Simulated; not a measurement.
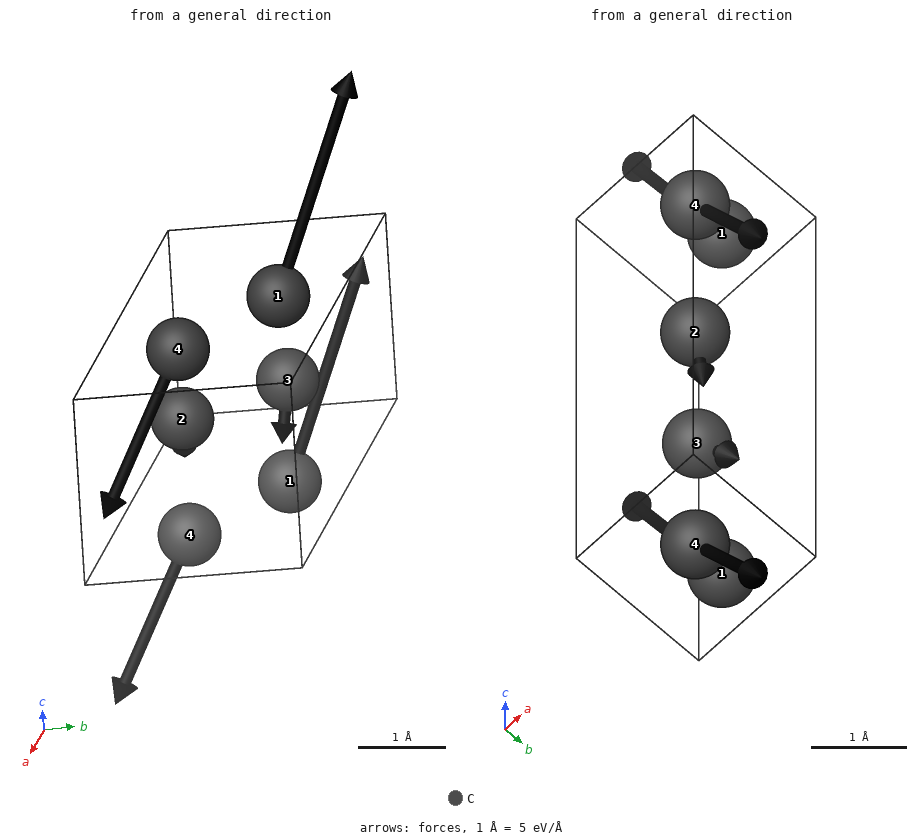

A spheres-only rendering, viewed from two general directions. The simulation cell is drawn as a box. The arrows are the computed forces on the atoms.

System: C. The calculation used an electronic-structure code, DFT PBE, scalar-relativistic, plane waves, PAW, with 420 eV cutoff, the zone sampled with 12×12×6 points, Gaussian smearing of 0.02 eV, no spin polarisation.

Q: Would an optimiser stop at this geometry?

A: No. The atoms still feel forces of up to about 12 eV/Å, far above a usual threshold of 0.01 to 0.03 eV/Å.

Q: Which atom is furthest from force balance?

A: C1, about 12 eV/Å.

The cell started as an entry, possibly a prediction, of the Crystallography Open Database. The cell was then strained or its atoms displaced on purpose. The program was used for an electronic-structure calculation on it.

The PBE single point behind this (4 atoms in its input) needed 5.2 s (wall time) on one thread (processor not recorded). The program was a development build.
